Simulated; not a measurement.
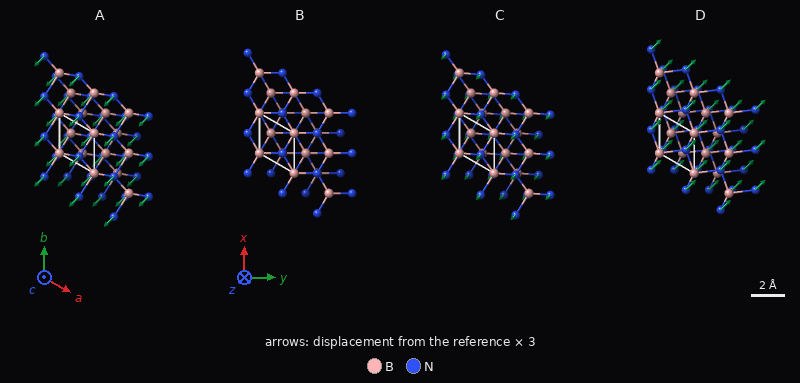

Energy scan for a crystal of BN (R3m), in which the whole N sublattice is shifted rigidly, along Cartesian [1 1 0], all else fixed. A ball-and-stick model of the conventional cell (3 times the calculation's cell), repeated 2 × 2 × 1 with one cell outlined, seen along the c axis. Green arrows: displacements from the reference. Lengths and directions refer to the drawn axes.

The calculation used DFT PBEsol, scalar-relativistic, plane waves, PAW. Settings: plane-wave cutoff 420 eV; k-point mesh 12 × 12 × 12; occupations gaussian; smearing width 0.05 eV; no spin polarisation. Energies (free energies at the smearing named) are counted from the cell as listed in its source, which wasn't relaxed.

> Rank the frames from lowest to highest energy.

Lowest first: B (the displacement 0.00 Å, 0.00 eV/cell), C (the displacement −0.15 Å, 0.42 eV/cell), A (the displacement −0.30 Å, 1.48 eV/cell), D (the displacement 0.30 Å, 2.47 eV/cell). Over the whole scan: of the computed points the lowest is at the displacement 0.00 Å, 0.00 eV/cell. At the ends of the scan the energy is 1.48 eV/cell (−0.30 Å) and 2.47 eV/cell (0.30 Å). The curvature at zero is about 42 eV/Å² per cell. The well is lopsided: at ±0.3000 Å the energy is 1.7 times higher on the positive side. At the highest point the shortest interatomic distance is 1.16 Å, against 1.45 Å in the reference. The distortion takes the space group from R3m to P1.

Timing: 9 of the runs behind this (PBEsol single point; inputs of 2 atoms) took 1 to 9.3 s of wall time each (median 9.1 s), on 1 to 2 threads of AMD EPYC 9R45 (Zen 5), where recorded. Some hosts were shared with other jobs. The program was a development build.
